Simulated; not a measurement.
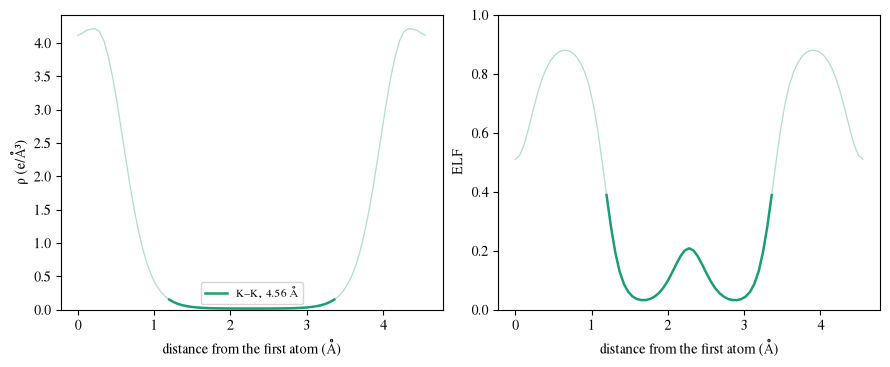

Figure 1: K. Valence electron density and electron localisation function along straight lines between neighbouring atoms. Thin, pale parts lie inside the atomic spheres.

Space group Fmmm; a cell that goes back to a database of computed crystals (as listed there, or changed since), not necessarily the ambient phase.

Computed with DFT PBE, scalar-relativistic, plane waves, PAW.

The density is the valence pseudo-density of a PAW calculation; it isn't the true density close to the nuclei.

Q: What can be read from the curves?

A: K–K (4.56 Å): ρ at the midpoint is about 0.02 e/Å³; the ELF is about 0.20 at the midpoint: no localised pair shows between them.

Time and hardware: the PBE cell relaxation behind this took 10 s (wall time) on 4 threads of Intel Xeon Platinum 8259CL (Skylake/Cascade Lake). Shared host; development build.
